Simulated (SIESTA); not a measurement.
**A series of single points on LiTaO3**

System: LiTaO3 (R3c, 10 atoms in the cell).
Method: Kohn-Sham DFT of a periodic cell, PBE, PseudoDojo 0.4 standard, converted to PSML, no spin polarisation (SIESTA 5.4.2).

The 7 runs differ only in the geometry, by an even scaling of the cell at fixed fractional positions. The structure derives from an entry of the Crystallography Open Database.

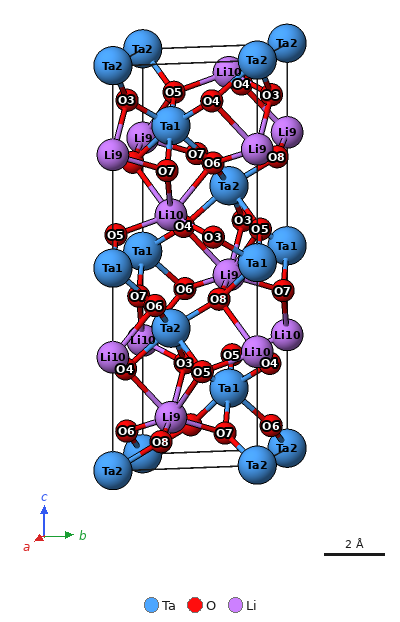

Figure 1. The structure of run 4 (ball-and-stick view of the cell 3 times as large as that of the calculation, set on its symmetry axes, seen slightly off an axis; atoms are numbered from 1 in the order of the input). An atom can appear more than once, as a periodic image.

## Input of run 4
```
SystemName                      LiTaO3
SystemLabel                     LiTaO3
NumberOfSpecies                 3
NumberOfAtoms                   10
%block ChemicalSpeciesLabel
  1  73 Ta
  2   8 O
  3   3 Li
%endblock ChemicalSpeciesLabel

LatticeConstant                 1.0 Ang
%block LatticeVectors
     2.5770000000     1.4878316437     4.5943333333
    -2.5770000000     1.4878316437     4.5943333333
     0.0000000000    -2.9756632874     4.5943333333
%endblock LatticeVectors
AtomicCoordinatesFormat         Fractional
%block AtomicCoordinatesAndAtomicSpecies
     0.4991000000     0.4991000000     0.4991000000  1  Ta
     0.9991000000     0.9991000000     0.9991000000  1  Ta
     0.1363000000     0.7735700000     0.3807300000  2  O
     0.7735700000     0.3807300000     0.1363000000  2  O
     0.3807300000     0.1363000000     0.7735700000  2  O
     0.8807300000     0.2735700000     0.6363000000  2  O
     0.6363000000     0.8807300000     0.2735700000  2  O
     0.2735700000     0.6363000000     0.8807300000  2  O
     0.2192000000     0.2192000000     0.2192000000  3  Li
     0.7192000000     0.7192000000     0.7192000000  3  Li
%endblock AtomicCoordinatesAndAtomicSpecies

%block kgrid.MonkhorstPack
    6   0   0  0.0
    0   6   0  0.0
    0   0   6  0.0
%endblock kgrid.MonkhorstPack
XC.Functional                   GGA
XC.Authors                      PBE
PAO.BasisSize                   DZP
PAO.EnergyShift                 0.003 Ry
Mesh.Cutoff                     800 Ry
OccupationFunction              FD
ElectronicTemperature           0.05 eV
MaxSCFIterations                120
SCF.MustConverge                false
SCF.Mixer.Method                Pulay
SCF.Mixer.Weight                0.25
SCF.Mixer.History               8
SCF.DM.Tolerance                5.0e-05
SCF.H.Tolerance                 1.0e-03 eV
WriteForces                     true
Charge.Mulliken                 end
Charge.Hirshfeld                end
Charge.Voronoi                  end
SaveRho                         true
SaveElectrostaticPotential      true
%block PAO.PolarizationScheme
  Li non-perturbative
%endblock PAO.PolarizationScheme
%block PAO.Basis
  Ta 5
  n=5 0 2
    3.138 0.000
  n=6 0 2
    7.733 0.000
  n=5 1 2
    3.782 0.000
  n=6 1 1
    7.733
  n=5 2 2
    7.181 0.000
  Li 3
  n=1 0 2
    2.782 0.000
  n=2 0 2
    9.500 0.000
  n=2 1 1
    9.500
%endblock PAO.Basis
```

Command:
```bash
siesta < LiTaO3.fdf > LiTaO3.out 2>&1
```

Run 6 has the same physical settings and fractional positions; its lattice vectors (Å) are:
```
   2.610912    1.507411    4.654792
  -2.610912    1.507411    4.654792
   0.000000   -3.014821    4.654792
```

## Results, with one run withheld

| run | volume per atom (Å³) | free energy per atom, from the lowest run given (meV) | pressure (GPa) | gap on the mesh (eV) |
| --- | --- | --- | --- | --- |
| 1 | 9.935 | 79.20 | 26.52 | 3.90 |
| 2 | 10.146 | 48.48 | 20.18 | 3.81 |
| 3 | 10.358 | 25.70 | 14.46 | 3.73 |
| 4 | 10.569 | 10.11 | 9.25 | 3.64 |
| 5 | 10.781 | 1.06 | 4.57 | 3.56 |
| 6 | 10.992 | ? | ? | ? |
| 7 | 11.203 | 0.00 | −3.47 | 3.41 |

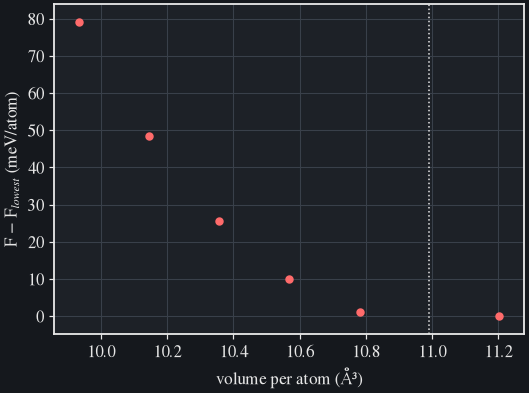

Figure 2. Free energy per atom of the runs given; the dotted line marks run 6.

Estimate the energy of run 6 from the others.

A cubic polynomial in V^(−2/3) (the Birch–Murnaghan form), fitted to the 6 runs given, misses them by at most 0.03 meV per atom. With x = V^(−2/3) − 0.20875 Å⁻², it reads F = 15.519 + 5291.5 x + 3.9804e+05 x² + 2.3693e+05 x³ (meV per atom). At run 6 it gives −2.12 meV per atom, and the run itself gives −2.12. The slope of the fit gives a pressure −dF/dV of 0.33 GPa there, and the run prints 0.34 GPa. The fit has its minimum at 11.010 Å³ per atom, where V d²F/dV² gives 208 GPa. Cell shape and fractional positions are held, so this is the stiffness under even scaling; the relaxed bulk modulus wasn't computed. The gap on the mesh goes, without turning, from 3.90 eV in run 1 to 3.41 eV in run 7; run 6 has 3.49 eV. These are gaps of this functional on this mesh, which can miss the band edges; they aren't the measured gap.

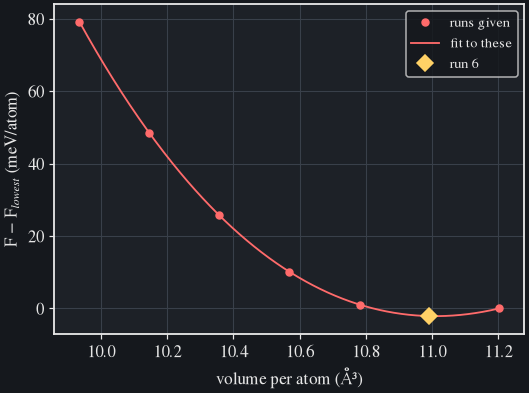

Figure 3. The fit and the withheld run.

## Some lines of the output (run 6)
```
[...]
outcell: Cell volume (Ang**3)        :    109.9196
stepf: Fermi-Dirac step function
siesta: Etot    =     -6617.427234
siesta: FreeEng =     -6617.427234
        iscf     Eharris(eV)        E_KS(eV)     FreeEng(eV)     dDmax    Ef(eV) dHmax(eV)
siesta: E_KS(eV) =            -6646.1816
siesta: E_KS - E_eggbox =     -6646.1816
siesta: Etot    =     -6646.181648
siesta: FreeEng =     -6646.181648
siesta:         Fermi =      -6.604849
siesta: Cell volume =        109.919641 Ang**3
    Orbital volume contribution        =           7.488071 eV
```

Notes: Points of doubt noted for this run: mulliken charges of long orbitals. Spin–orbit coupling is left out, which matters for Ta. With a small basis of atomic orbitals these values can differ much from converged plane-wave results.

Cost: 7 timed runs behind this (PBE single point; inputs of 10 atoms) needed 3.1 to 3.5 min of wall time each (median 3.3 min), on one thread of Arm Neoverse V1. The hosts were shared with other jobs.
